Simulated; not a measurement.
## A point defect in ZrS3: an electron-density study

Supercell: a = 10.60 Å, b = 11.71 Å, c = 12.67 Å, α = 105.35°, β = 96.26°, γ = 110.98°.

Method: DFT PBE, scalar-relativistic, plane waves, PAW.

Core electrons are frozen (PAW), so the maps are meaningful between the atoms, not at the nuclei.

### 1. The defect

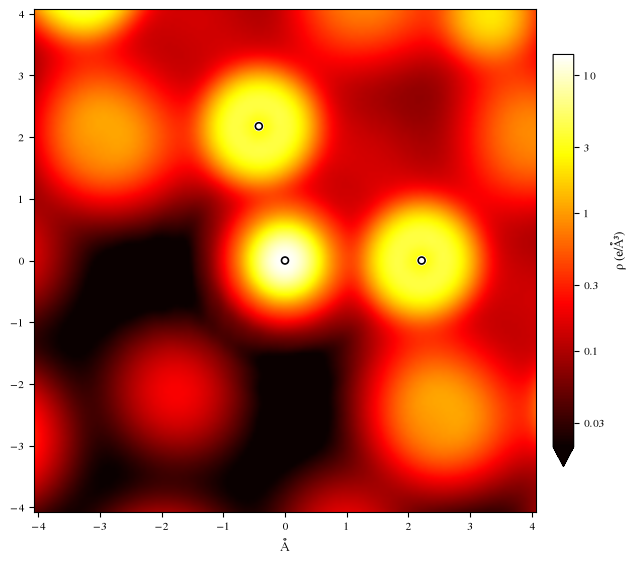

A point defect in ZrS3, in a 64-site supercell (relaxed): valence pseudo-density, on a plane through the defect site (centre) and two of its neighbours; periodic copies of the defect may show near the edges. Circles mark nuclei.

Host space group P2_1/m; k mesh 1×1×1 (Γ alone, too coarse to place levels well against the band edges), Gaussian smearing of 0.05 eV; spin-polarised. The host cell comes from a database of computed structures, not from a measurement. The defect started at one place with small seeded moments; other sites and spin states weren't tried.

**Which defect is it: F on a sulfur site, a zirconium vacancy or a sulfur vacancy?**

F on a sulfur site: the site holds an atom whose density differs from that of its host twins. Counted by group (filled d shells left out), the cell holds 1 valence electron more than the perfect one.

### 2. Spin

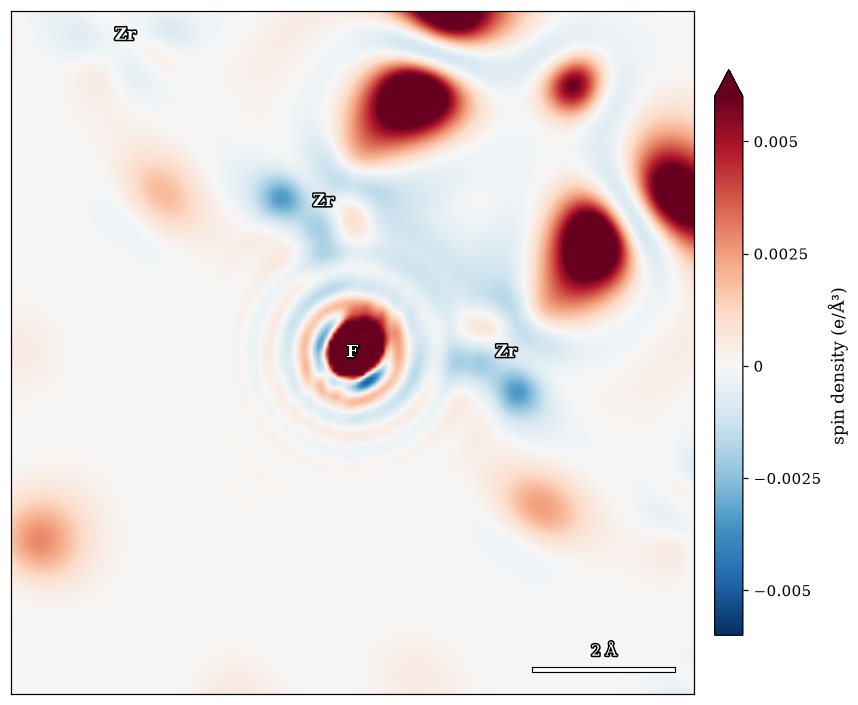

F on a sulfur site in ZrS3 (64-site supercell, relaxed). Spin density (up less down): a map on a plane through the defect site (centre) and two of its neighbours; periodic copies of the defect may show near the edges.

**What does the spin density show?**

The supercell carries 1.0 μB. The unpaired spin is partly localised: about 55 % of it stands above the even share that like atoms far from the site hold, and about 45 % lies on the four atoms within 2.6 Å of the site, out of 64. The largest shares are on one S atom 2.6 Å from the site (40 %) and two S atoms 4.5 Å from the site (15 % together). Shares are sums over atomic cells sized by the Bader volumes.

### 3. States near the Fermi level

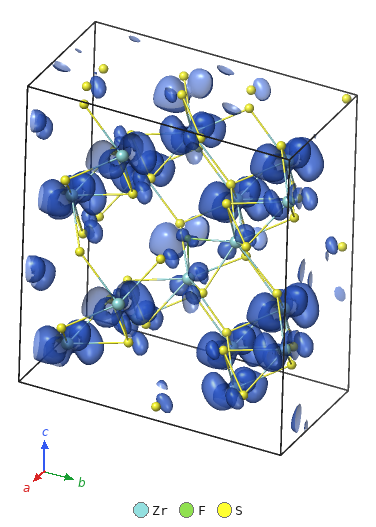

F on a sulfur site in ZrS3 (64-site supercell, relaxed). Density of the Kohn–Sham states between +1.21 and +1.27 eV from the Fermi level (set midway between the highest filled and lowest empty level), scaled to one electron: blue surface at 0.003 1/Å³, in the supercell (defect at the centre) seen slightly off an axis.

**Is this a localised defect state, and where does it sit?**

The summed density of these states is spread over much of the cell: under 10 % lies on the four atoms within 2.6 Å of the site, out of 64.
- Shares are sums over atomic cells sized by the Bader volumes.
- Projected on a minimal set of atomic orbitals, a measure other than the cells, its character is Zr 4d (75 %), S 3p (15 %) and Zr 5s (10 %).
- The window holds 2 spin-orbitals, empty.
- The perfect supercell's gap on this k mesh is 1.2 eV (semilocal functionals narrow gaps, and a coarse mesh can miss the band edges).

### 4. Changing the charge

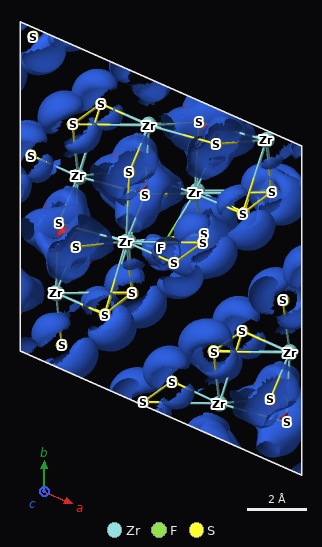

*F on a sulfur site in ZrS3 (64-site supercell, charge +1 at the neutral defect's positions). Change of density from the neutral defect, for each electron removed, positive where density is lost: blue surfaces at +0.0015 and red ones at −0.0015 1/Å³, in the supercell (defect at the centre) seen along the c axis (the regions close to the nuclei are left out). Cores are masked to 1.0 Å (Zr), 0.6 Å (F) and 0.7 Å (S).*

Host space group P2_1/m; k mesh 1×1×1 (Γ alone, too coarse to place levels well against the band edges), Gaussian smearing of 0.05 eV; spin-polarised; the charge is compensated by a uniform background, with no correction for the cell's size. The F atom has relaxed 0.7 Å away from where it was put; distances are from its end position. The host cell comes from a database of computed structures, not from a measurement. The defect started at one place with small seeded moments; other sites and spin states weren't tried.

**Where does the charge come from or go?**

The map is the change of the whole density, so it holds the host's screening as well as the carrier: under 10 % of it stands above the even share that like atoms far from the site hold, and under 10 % lies on the four atoms within 2.6 Å of the site, out of 64. Shares are sums over atomic cells sized by the Bader volumes. The moment goes from 1.0 to 0.4 μB; a value that isn't whole means levels partly filled, by the smearing or over the k-points.

Run times: 2.9 min (neutral defect), 9.1 s (perfect supercell), 44 s (state densities) and 3 min (charged defect), on 8 threads of Arm Neoverse N1 (shared host).
